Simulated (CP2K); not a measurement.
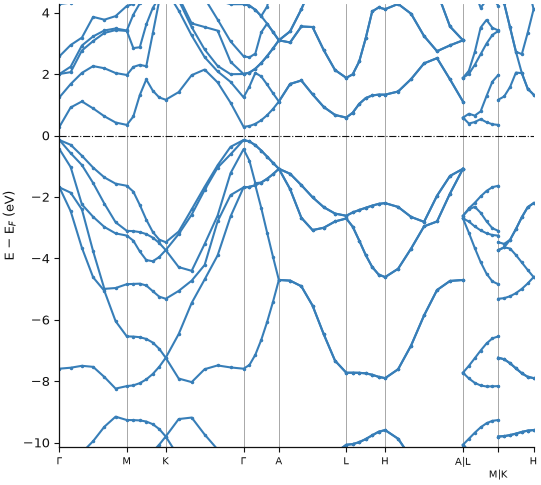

Band structure. Energies are counted from the Fermi level. The path has few k points, so lines between them are rough.

Q: Which Bravais lattice do the labels of the path belong to?

A: A hexagonal (primitive) lattice: the path Γ–M–K–Γ–A–L–H–A|L–M|K–H runs through the special points of its Brillouin zone.

System: wurtzite GeSi, space group P6_3mc (No. 186), 4 atoms in the cell.

```xyz
4
Lattice="3.9045 0.0000 0.0000 -1.9522 3.3814 0.0000 0.0000 0.0000 6.4508" Properties=species:S:1:pos:R:3 pbc="T T T"
Ge    0.0000    2.2542    0.0025
Ge    1.9522    1.1271    3.2279
Si    0.0000    2.2542    2.4165
Si    1.9522    1.1271    5.6419
```

Computed with CP2K: LDA, GTH_POTENTIALS Ge GTH-PADE-q4, Si GTH-PADE-q4; TZVP-MOLOPT-PBE-GTH basis, no spin polarisation, no spin-orbit coupling, 8×8×4 k mesh, Fermi-Dirac smearing of 0.1 eV.

Q: Read off the fundamental gap and say whether it is direct.

A: The bands leave a gap. The gap along this path is 0.43 eV and direct: both edges lie at Γ. At M the lowest conduction band lies only 0.06 eV higher.

Q: How much do the top valence band and the lowest conduction band disperse along the path?

A: The top valence band spans 3.4 eV and the lowest conduction band 2.2 eV.

Q: How many bands meet at the valence-band top?

A: Two bands meet at the valence-band top at Γ: it is doubly degenerate (spin aside).

Q: What are the direct gaps at K, Γ and A?

A: The direct gaps are 4.64 eV at K, 0.43 eV at Γ and 2.19 eV at A.

The basis of atomic orbitals isn't converged, which shifts gaps and empty levels. Spin-orbit coupling is left out, which matters for Ge. LDA, GGA and most meta-GGA functionals understate gaps. The cell comes from a database of computed structures, and whether it is the stable form of this composition wasn't checked.

The LDA band structure behind this (4 atoms in its input) took 9.4 s of wall time on 4 MPI ranks of Arm Neoverse V2. Command: `OMP_NUM_THREADS=1 mpirun -n 4 cp2k.psmp -i sige_bands.inp -o sige_bands.out`. The host was shared, so the time is rough.
